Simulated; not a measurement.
```xyz
24
Lattice="0.0000 0.0000 5.3975 -6.2796 6.2796 0.0000 -6.2796 -6.2796 0.0000" Properties=species:S:1:pos:R:3 pbc="T T T"
Co   -9.4194    0.0000    1.3494
Co   -6.2796   -3.1398    4.0481
Co   -3.1398    0.0000    1.3494
Co   -6.2796    3.1398    4.0481
Co   -6.2796   -3.1398    1.3494
Co   -9.4194    0.0000    4.0481
Co   -6.2796    3.1398    1.3494
Co   -3.1398    0.0000    4.0481
Sn   -8.5163   -2.2367    0.0000
Sn   -5.3765   -5.3765    2.6988
Sn   -2.2367   -2.2367    0.0000
Sn   -5.3765    0.9031    2.6988
Sn   -7.3241    1.0445    0.0000
Sn   -4.1843   -2.0953    2.6988
Sn   -1.0445    1.0445    0.0000
Sn   -4.1843    4.1843    2.6988
Sn   -4.1843   -4.1843    0.0000
Sn   -7.3241   -1.0445    2.6988
Sn   -4.1843    2.0953    0.0000
Sn   -1.0445   -1.0445    2.6988
Sn   -5.2351   -1.0445    0.0000
Sn   -8.3749    2.0953    2.6988
Sn   -5.2351    5.2351    0.0000
Sn   -2.0953    2.0953    2.6988
```

Space group Fmm2; changed on purpose from its base cell (atom 3 (Sn) moved -0.200 A along Cartesian [1 1 0]); not relaxed (largest force 1.8 eV/Å); computed without spin polarisation.

These are results of DFT PBEsol, scalar-relativistic, plane waves, PAW, not measurements.

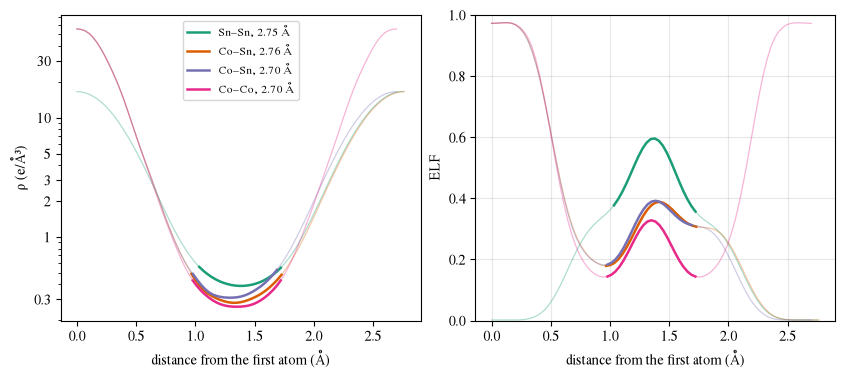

CoSn₂. Valence electron density and electron localisation function along straight lines between neighbouring atoms. Thin, pale parts lie inside the atomic spheres.

In a PAW calculation such maps are meaningful between the atoms, not at the nuclei.

### Compare the contacts.

Sn–Sn (2.75 Å): ρ at the midpoint is about 0.39 e/Å³; the ELF reaches about 0.60 near the midpoint.
Co–Sn (2.76 Å): the density is about 0.28 e/Å³ at the midpoint; the ELF is about 0.40 at the midpoint.
Co–Sn (2.70 Å): the density is about 0.31 e/Å³ at the midpoint; the ELF is about 0.40 at the midpoint.
Co–Co (2.70 Å): ρ at the midpoint is about 0.26 e/Å³; the ELF is about 0.35 at the midpoint.

Timing: the PBEsol single point behind this (6 atoms in its input) needed 3 min of wall time on one thread of Arm Neoverse V2, with a peak memory of 1.2 GiB. Command: `dft run input.yaml --threads 1 --pin off --max-ram 2560MiB --backend cpu --events-out ev --progress --plain --runs-dir out`. The host was shared with other jobs. The program was a development build.
